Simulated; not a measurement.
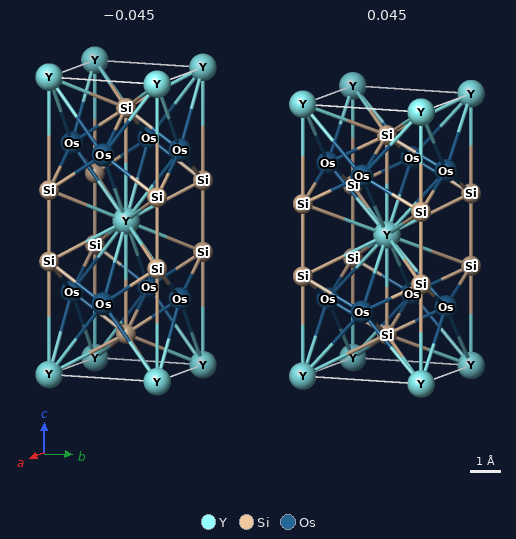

Solid YSi₂Os₂ (set up in I4/mmm), under biaxial strain in the a–b plane (c and atoms relaxed), with energies (extrapolated to zero smearing) counted from the relaxed crystal, which is the row at zero. The picture shows the first and the last member. A ball-and-stick model of the cell of the calculation, seen slightly off an axis.

Computed with an electronic-structure code: DFT PBEsol, scalar-relativistic, plane waves, PAW. Set-up: plane-wave cutoff 420 eV; k-point mesh 10 × 10 × 4; occupations gaussian; smearing width 0.1 eV; no spin polarisation; force threshold 0.008 eV/Å.

```
strain  energy (meV/atom)  a (Å)   c (Å)
−0.045              58.09  3.941  10.116
 −0.03              26.87  4.003   9.950
−0.015                  ?      ?       ?
   0.0               0.00  4.127   9.638
 0.015               7.60  4.189   9.501
  0.03              25.97  4.251   9.361
 0.045              56.40  4.313   9.246
```

Estimate the missing row from the others, and compare with the calculation.

A parabola through three neighbouring rows (−0.045, −0.03, 0.0) gives, with Lagrange weights, (−0.3333)(58.09) + (1.0000)(26.87) + (0.3333)(0.00) = 7.51 meV/atom. The calculation gives 6.64 meV/atom (a = 4.065 Å, c = 9.779 Å). The estimate is 0.87 meV/atom too high. From the first member to the last: Si–Y 3.843 → 3.391 Å, Os–Os 2.787 → 3.050 Å, Si–Y 3.040 → 3.289 Å.

The whole series:

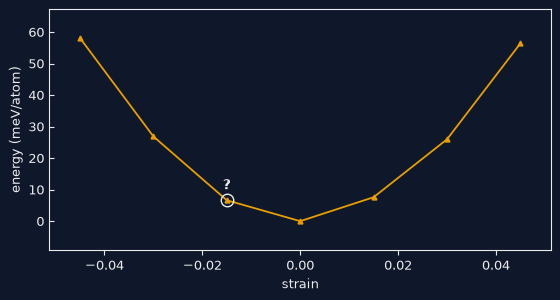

Whether another phase lies lower wasn't checked.

Wall-clock times with 10 atoms in the input, where recorded: PBEsol single point, 30 s; PBEsol cell relaxation (6 runs), 2.9 to 3.7 min each. They ran on one thread of Arm Neoverse V2. Launch command: `dft run input.yaml --threads 1 --pin off --max-ram 2560MiB --backend cpu --events-out ev --progress --plain --runs-dir out`. The times give a sense of scale, and aren't a controlled comparison. The hosts were shared, so the times are rough. The program was a development build.
